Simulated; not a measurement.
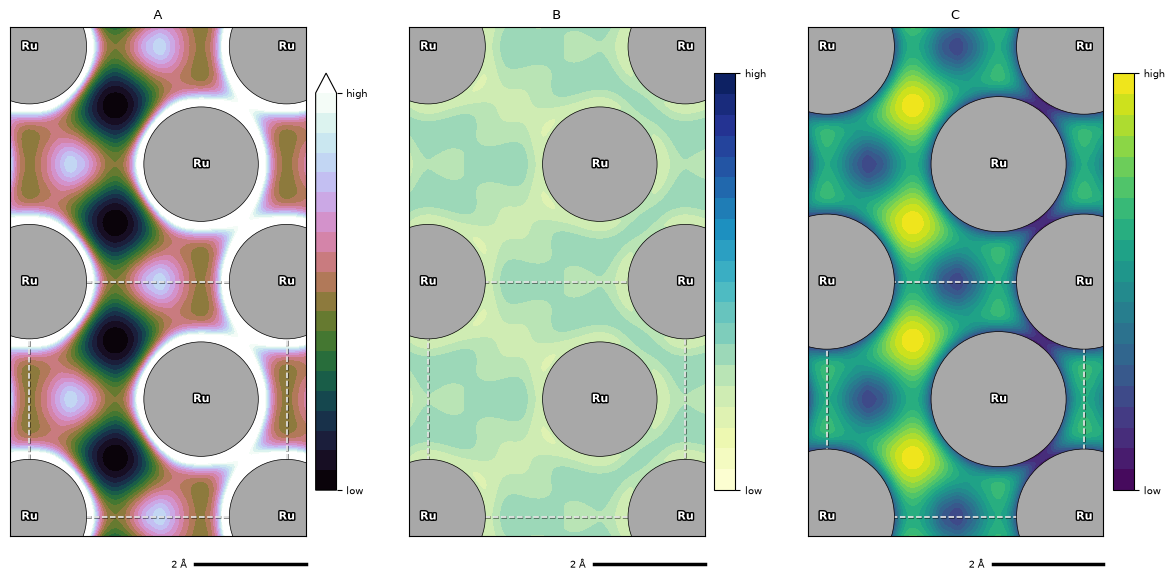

Ru: 3 fields on the (100) plane of the conventional cell, with unlabelled colour scales. Grey discs cover the atomic cores.

Space group C2/c; a cell that goes back to a database of computed crystals (as listed there, or changed since), not necessarily the ambient phase; computed without spin polarisation.

These are results of DFT PBEsol, scalar-relativistic, plane waves, PAW, not measurements.

```
CELL_PARAMETERS angstrom
-2.68948 0.00000 0.00000
0.00000 -4.65832 0.00000
0.17008 0.00000 4.25194
ATOMIC_POSITIONS crystal
Ru 0.00000 0.66614 0.25000
Ru 0.50000 0.16614 0.25000
Ru 0.50000 0.83386 0.75000
Ru 0.00000 0.33386 0.75000
```

### The panels show electron localisation function, electrostatic potential energy of an electron and valence pseudo-density in some order. Assign them.

Panel A: valence pseudo-density. Panel B: electron localisation function. Panel C: electrostatic potential energy of an electron (low next to the atoms, rising into the space between them).

Time and hardware: a run of the PBEsol relaxation behind this (2 atoms in its input) took 74 s of wall time on one thread of Intel Xeon 6975P-C (Granite Rapids), with a peak memory of 1.1 GiB. The host was shared with other jobs. The program was a development build.
